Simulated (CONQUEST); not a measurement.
## Mg2Ge: 7 runs along one coordinate

System: Mg2Ge (Fm-3m, 6 atoms in the cell).
Method: Kohn-Sham DFT of a periodic cell, LDA, PseudoDojo NC LDA, no spin polarisation (CONQUEST 1.3).

The 7 runs differ only in the geometry, by an even scaling of the cell at fixed fractional positions. The structure derives from an entry of the Crystallography Open Database.

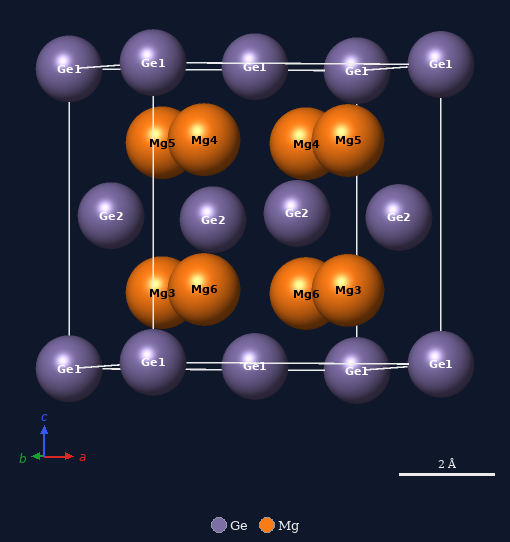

Figure 1. The structure of run 4 (spheres-only view of the cell 2 times as large as that of the calculation, set on its symmetry axes, seen at an oblique angle; atoms are numbered from 1 in the order of the input).

**Input of run 4**
```
IO.Title Mg2Ge
IO.Coordinates coords.dat
IO.FractionalAtomicCoords T
IO.Iprint 2
IO.Iprint_init 1
General.NumberOfSpecies 2
General.PseudopotentialType hamann
AtomMove.TypeOfRun static
AtomMove.FullStress T
Grid.PointsAlongX 48
Grid.PointsAlongY 48
Grid.PointsAlongZ 60
DM.SolutionMethod diagon
Diag.MPMesh T
Diag.GammaCentred T
Diag.MPMeshX 6
Diag.MPMeshY 6
Diag.MPMeshZ 4
Diag.kT 0.00183747
minE.SCTolerance 1e-6
SC.MaxIters 100
IO.AtomChargeOutput T
%block ChemicalSpeciesLabel
1 72.610 Ge
2 24.310 Mg
%endblock
```

Command:
```bash
OMP_NUM_THREADS=1 Conquest
```

Lattice vectors (Å) and fractional positions of run 4:
```
   4.509927    0.000000    0.000000
   0.000000    4.509927    0.000000
   0.000000    0.000000    6.378000
Ge  0.000000  0.000000  0.000000
Ge  0.500000  0.500000  0.500000
Mg  0.000000  0.500000  0.250000
Mg  0.500000  0.000000  0.750000
Mg  0.000000  0.500000  0.750000
Mg  0.500000  0.000000  0.250000
```

Run 5 has the same physical settings and fractional positions; its lattice vectors (Å) are:
```
   4.539795    0.000000    0.000000
   0.000000    4.539795    0.000000
   0.000000    0.000000    6.420240
```

**Results, with one run withheld**

```tsv
run	volume per atom (Å³)	free energy per atom, from the lowest run given (meV)	pressure (GPa)	gap on the mesh (eV)
1	20.324	13.98	3.61	0.05
2	20.756	6.13	2.22	0.07
3	21.188	1.69	1.08	0.09
4	21.621	0.00	0.16	0.11
5	22.053	?	?	?
6	22.486	4.38	−1.76	0.15
7	22.918	9.92	−2.39	0.16
```

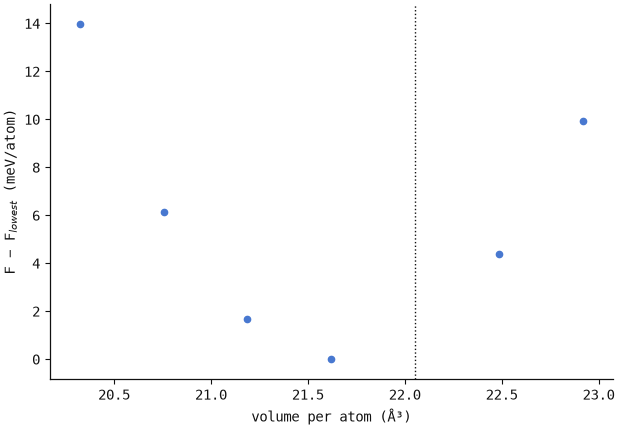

Figure 2. Free energy per atom of the runs given; the dotted line marks run 5.

Fit the runs given and predict run 5.

A cubic polynomial in V^(−2/3) (the Birch–Murnaghan form), fitted to the 6 runs given, misses them by at most 0.05 meV per atom. With x = V^(−2/3) − 0.12927 Å⁻², it reads F = 0.15126 + 527.36 x + 4.4444e+05 x² + 3.3488e+05 x³ (meV per atom). At run 5 it gives 1.01 meV per atom, and the run itself gives 0.90. The slope of the fit gives a pressure −dF/dV of −0.83 GPa there, and the run prints −0.81 GPa. The fit has its minimum at 21.665 Å³ per atom, where V d²F/dV² gives 48.3 GPa: the bulk modulus at this level, since symmetry fixes the shape and the positions. The gap on the mesh goes, without turning, from 0.05 eV in run 1 to 0.16 eV in run 7; run 5 has 0.13 eV. These are gaps of this functional on this mesh, which can miss the band edges; they aren't the measured gap.

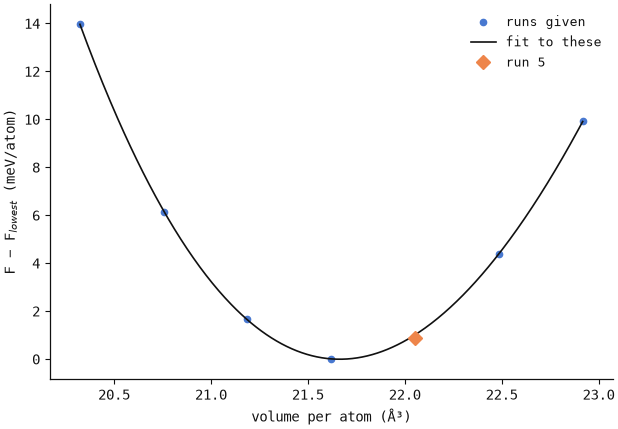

Figure 3. The fit and the withheld run.

**Some lines of the output (run 5)**
```
[...]
          DFT Total Energy                 :      -415.531607790526948 Ha
          Free Energy (E-TS)               :      -415.560759861788938 Ha
          DFT Total Energy                 :      -415.556417347705519 Ha
          Free Energy (E-TS)               :      -415.557554733770019 Ha
          DFT Total Energy                 :      -415.557169688737076 Ha
          Free Energy (E-TS)               :      -415.557333342416769 Ha
          DFT Total Energy                 :      -415.557210483940253 Ha
          Free Energy (E-TS)               :      -415.557332099302130 Ha
          DFT Total Energy                 :      -415.557212260238998 Ha
          Free Energy (E-TS)               :      -415.557332027013558 Ha
          DFT Total Energy                 :      -415.557211863942882 Ha
      | Free Energy as E-TS      =      -415.557332027013558 Ha
      |* DFT total energy        =      -415.557211863942882 Ha
    force: Average pressure:     -0.81146588 GPa
```

Notes: With a small basis of atomic orbitals these values can differ much from converged plane-wave results.

Timing: 7 timed runs behind this (LDA equation of state) took 1.9 to 2.7 min of wall time each (median 2.1 min), on one thread of AMD EPYC 7R43 (Zen 3). The hosts were shared, so the times are rough.
